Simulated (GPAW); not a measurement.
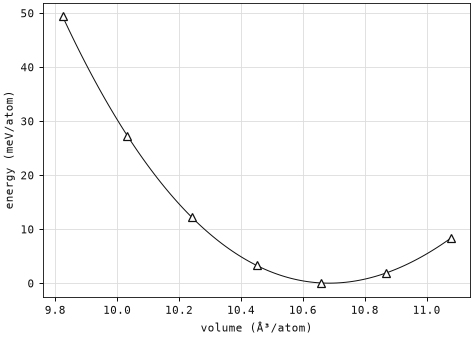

The plot gives the computed energy against volume.

Calculation (GPAW 26.7.0): PAW DFT in plane waves, on a grid or in atomic orbitals, no spin polarisation; energies at scaled volumes of the given cell, shape and fractions fixed, counted from the fit's minimum, third-order Birch-Murnaghan fit. Level: vdW-DF-cx.

### For which of these solids was it computed?
A. CdTe, F-43m (No. 216)
B. GaAs, P6_3mc (No. 186)
C. AlN, P6_3mc (No. 186)

C, AlN: energy from −0.01 meV/atom to 49.37 meV/atom, V0 10.69 Å³/atom, B0 197 GPa. The others give: CdTe, energy from 0.19 meV/atom to 62.42 meV/atom, V0 34.66 Å³/atom, B0 40.3 GPa; GaAs, energy from 0.27 meV/atom to 42.81 meV/atom, V0 23.37 Å³/atom, B0 67.3 GPa.

For AlN, limits of the calculation: the atomic fractions, and in a volume scan the shape, are frozen while scaling, which makes layered, chain and framework solids too stiff.

For GaAs, limits of the calculation: the atomic fractions, and in a volume scan the shape, are frozen while scaling, which makes layered, chain and framework solids too stiff.

Cost: 3 timed runs behind this (vdW-DF-cx equation of state; inputs of 2 to 4 atoms) took 64 s to 2.4 min of wall time each, on one thread of various AMD EPYC and Intel Xeon processors. The hosts were shared, so the times are rough.
